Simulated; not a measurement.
Cell and atoms:

```cif
data_structure
_symmetry_space_group_name_H-M 'R 3 m :H'
_symmetry_Int_Tables_number 160
_cell_length_a 3.1688
_cell_length_b 3.1688
_cell_length_c 15.5237
_cell_angle_alpha 90.000
_cell_angle_beta 90.000
_cell_angle_gamma 120.000
_cell_volume 134.99
loop_
_atom_site_label
_atom_site_type_symbol
_atom_site_symmetry_multiplicity
_atom_site_Wyckoff_symbol
_atom_site_fract_x
_atom_site_fract_y
_atom_site_fract_z
_atom_site_occupancy
Al1 Al 3 a 0.00000 0.00000 0.19294 1
Al2 Al 3 a 0.66667 0.33333 0.02659 1
O1 O 3 a 0.00000 0.00000 0.02817 1
O2 O 3 a 0.33333 0.66667 0.24879 1
O3 O 3 a 0.66667 0.33333 0.13984 1
```

> Characterise the structure given above.

Formula: Al$_{2}$O$_{3}$. Its lattice is rhombohedral (trigonal R), its space group R3m (No. 160). The cell holds 15 atoms (6 Al, 9 O), Z = 3. Al takes two kinds of site: 3a with six O in a distorted octahedral arrangement at 2.01 to 2.02 Å; 3a with five O in a distorted trigonal bipyramidal arrangement at 1.73 to 1.83 Å. O takes three kinds of site: 3a with three Al in a trigonal planar arrangement at 1.83 Å; 3a with four Al in a distorted tetrahedral arrangement at 1.73 to 2.02 Å; 3a with four Al in a distorted tetrahedral arrangement at 1.76 to 2.01 Å. The bonds build a three-dimensional framework.

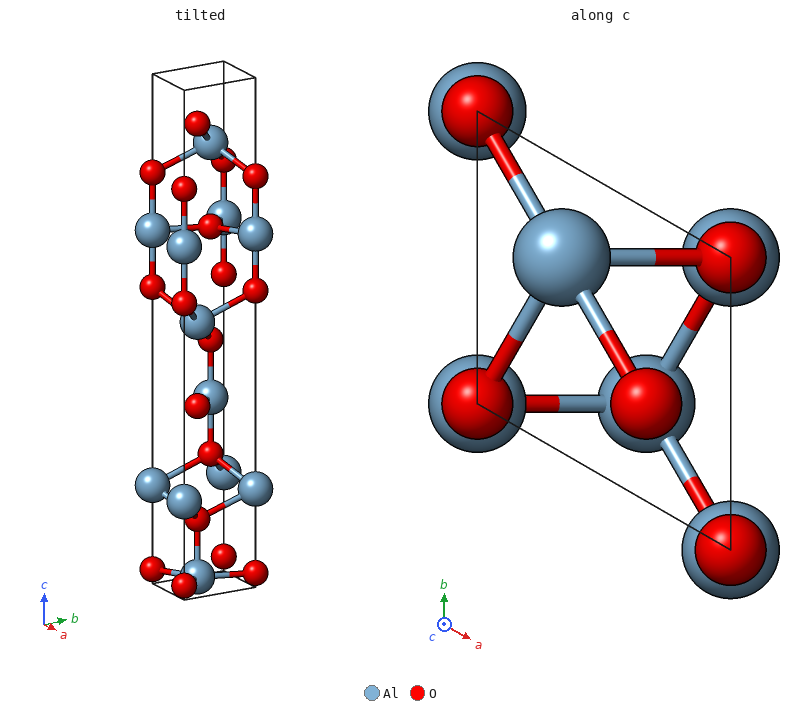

The image is a ball-and-stick drawing of a crystal, viewed slightly off an axis and along the c axis. Atoms at the boundary of the conventional unit cell (the box) are drawn once for each face, edge or corner they touch.

Source of the structure: a structure listed in the Materials Project. The cell was then strained or its atoms displaced on purpose. The program was used for an electronic-structure calculation on it.

At this level of theory the cell isn't at rest (force components up to 1.8 eV/Å), so its distances can differ from those at equilibrium, the more so the softer the solid.

Time and hardware: the r2SCAN single point behind this (5 atoms in its input) took 34 s (wall time) on one thread of AMD EPYC 7R43 (Zen 3), with a peak memory of 0.61 GiB. Command: `dft run input.yaml --threads 1 --pin off --max-ram 2560MiB --backend cpu --events-out ev --progress --plain --runs-dir out`. The host was shared, and the program was a development build.
